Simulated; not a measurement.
System: InP, space group Fm-3m (No. 225).

The given structure:
```
CELL_PARAMETERS angstrom
0.00000 2.76995 2.76995
2.76995 0.00000 2.76995
2.76995 2.76995 0.00000
ATOMIC_POSITIONS crystal
In 0.00000 0.00000 0.00000
P 0.50000 0.50000 0.50000
```

Computed with an electronic-structure code: plane-wave density functional theory, PAW datasets, Gaussian smearing 0.05 eV: equation of state, the given cell scaled in volume with shape and atoms relaxed at each volume (as far as symmetry leaves them free); third-order Birch-Murnaghan fit. Level: PBE, no spin polarisation.

- PAW set: soft_2
- wave cutoff: 420 eV
- k mesh: 10×10×10
- symmetry use: detected

V(given) is 21.25 Å³/atom.

Describe the result: the energy above the given cell against V/V(given). The V/V(given) takes the values 0.96, 0.98, 1.00, 1.02, 1.04.

A third-order Birch–Murnaghan fit gives V0 = 21.25 Å³/atom, B0 = 73.5 GPa and B′ = 4.8. The energy above the given cell is 8.38 meV/atom at V/V(given) 0.96 and 7.29 meV/atom at 1.04; the lowest computed point is at V/V(given) 1.00 (0.00 meV/atom), and no other minimum shows among the points. The solid is metallic at every point.

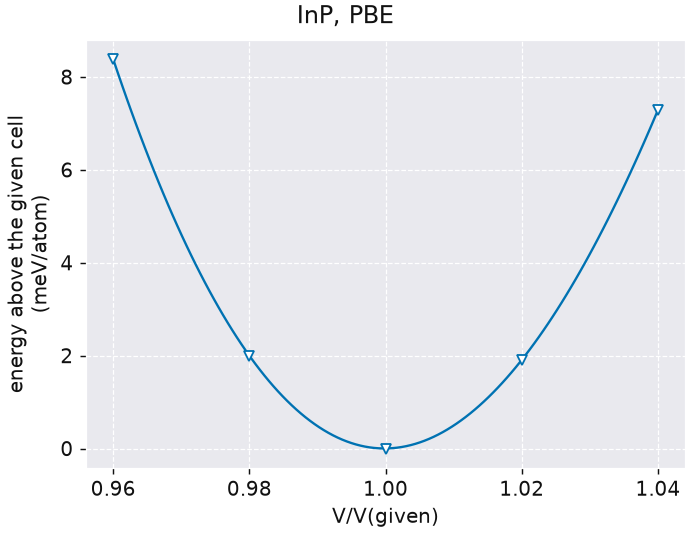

Run times: 5 of the runs behind this (PBE single point; inputs of 2 atoms) took 1 to 8.5 s of wall time each (median 1 s), on 2 threads of Arm Neoverse V1. Launch command: `dft run input.yaml --threads 2 --pin off --max-ram 2662MiB --backend cpu --events-out ev --progress --plain --runs-dir out`. The hosts were shared, and the program was a development build.
